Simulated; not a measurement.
System: W, space group Fm-3m (No. 225).

Structure:
```
CELL_PARAMETERS angstrom
0.00000 -1.99900 -1.99900
0.00000 1.99900 -1.99900
3.99799 0.00000 0.00000
ATOMIC_POSITIONS crystal
W 0.50000 0.50000 0.50000
W 0.00000 0.00000 0.00000
```

Displacement pattern for amplitude 1 (x, y, z for each atom, in the order of the cell):
```
atom     x     y      z
  W1  0.00  0.00   1.00
  W2  0.00  0.00  -1.00
```

How it was computed, with an electronic-structure code: a normal mode of the cell frozen into a crystal at growing amplitude, by plane-wave density functional theory with PAW datasets, free energies less that of the undisturbed cell; scalar-relativistic. Level: PBEsol, no spin polarisation.

- wave cutoff: 420 eV
- k mesh: 22×22×16
- occupations: Gaussian
- smearing width: 0.15 eV
- k shift: (0, 0, 0) (mesh steps)
- start: relaxed

The points at mode amplitude −0.09, −0.03, 0.06 and 0.12 follow from computed ones by symmetry.

Predict the energy change and force along the mode against mode amplitude. The mode amplitude takes the values −0.120, −0.090, −0.060, −0.030, 0.000, 0.015, 0.030, 0.045, 0.060, 0.075, 0.090, 0.105, 0.120 Å.

The energy rises on both sides of the starting structure, which is therefore the lowest of these points. The energy change is 105.2 meV/cell at mode amplitude −0.120 Å and 105.2 meV/cell at 0.120 Å; the lowest computed point is at mode amplitude 0.000 Å (0.0 meV/cell), and no other minimum shows. The force along the mode falls from 1.74 eV/Å at mode amplitude −0.120 Å to −1.74 eV/Å at 0.120 Å, and changes sign near 0.000 Å. The harmonic force constant k (E = k x²/2 near the start) is 14.8 eV/Å². The phonon wavenumber is 105 cm⁻¹.

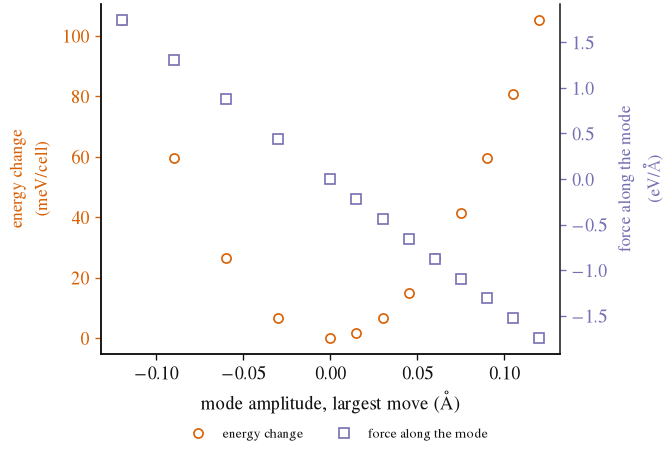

Timing: 8 of the runs behind this (PBEsol single point; inputs of 2 atoms) took 9.4 to 17 s of wall time each (median 12 s), on 2 threads of Arm Neoverse V2. Launch command: `dft run input.yaml --threads 2 --pin off --max-ram 5120MiB --backend cpu --events-out ev --progress --plain --runs-dir out`. The hosts were shared, so the times are rough. The program was a development build.
